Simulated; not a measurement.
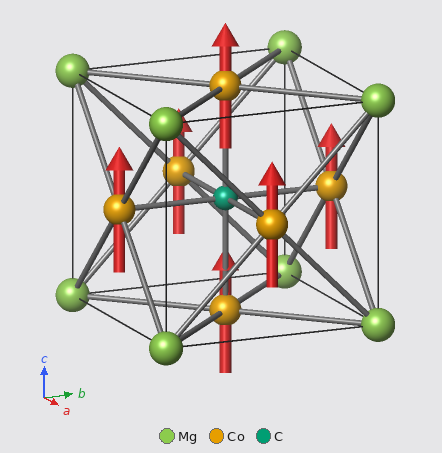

Drawn in the ball-and-stick manner and seen slightly off an axis. The simulation cell is drawn as a box. Arrows are the site magnetic moments above 0.25 μB (those induced on non-metal atoms are left out); longer means larger, and red and blue are up and down (without spin-orbit coupling the axis itself is arbitrary).

This is the state reached for MgCo$_{3}$C. Results below were computed with DFT PBE, scalar-relativistic, plane waves, PAW; the settings were 420 eV cutoff, a 10×10×10 k-point grid, Gaussian smearing of 0.1 eV, collinear spins.

Q: How are the moments ordered?

A: Ferromagnetic (within this cell). Site moments: 3 Co +0.4 μB. The net spin moment of the whole cell is 1.1 μB.

Starting structure: a structure based on an entry of the Materials Project. A relaxation with DFT PBE, scalar-relativistic, plane waves, PAW gave the geometry drawn.

Cost: the PBE cell relaxation behind this (5 atoms in its input) took 47 s of wall time on 2 threads of Arm Neoverse V1, with a peak memory of 0.48 GiB. The host was shared, so the time is rough. The program was a development build.
